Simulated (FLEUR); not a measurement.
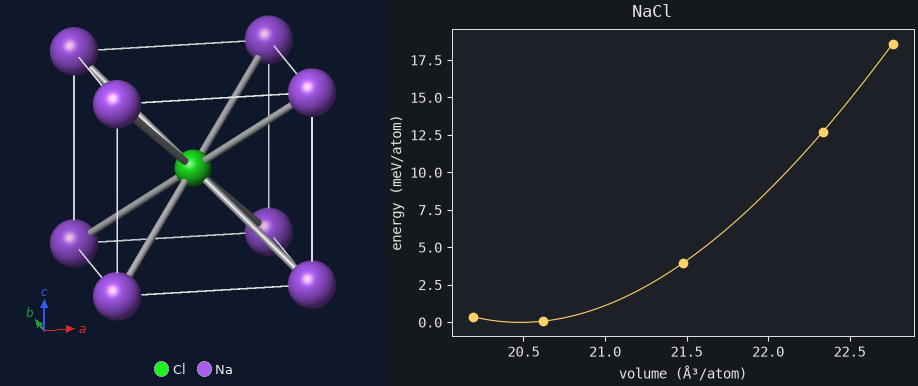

The figure shows the energy against volume for NaCl, space group Pm-3m (No. 221). The conventional cell is drawn beside the plot.

The given structure:
```
Cl Na
1.0
     3.50219    0.00000    0.00000
     0.00000    3.50219    0.00000
     0.00000    0.00000    3.50219
Cl Na
1 1
Direct
  0.50000 0.50000 0.50000
  0.00000 0.00000 0.00000
```

Computed with FLEUR MaX-R8.1 (later development tree): all-electron LAPW DFT, no spin polarisation; energies at scaled volumes of the given cell, shape and fractions fixed, counted from the fit's minimum, third-order Birch-Murnaghan fit. Level: PBEsol.

k mesh 8×8×8; occupations Fermi–Dirac; smearing width 0.05 eV; potentials all electron; program settings basis FLAPW, kmax 4.1 1/bohr.

Tabulate the plotted points.

| volume (Å³/atom) | energy (meV/atom) |
| --- | --- |
| 20.19 | 0.38 |
| 20.62 | 0.08 |
| 21.48 | 3.95 |
| 22.34 | 12.72 |
| 22.77 | 18.60 |
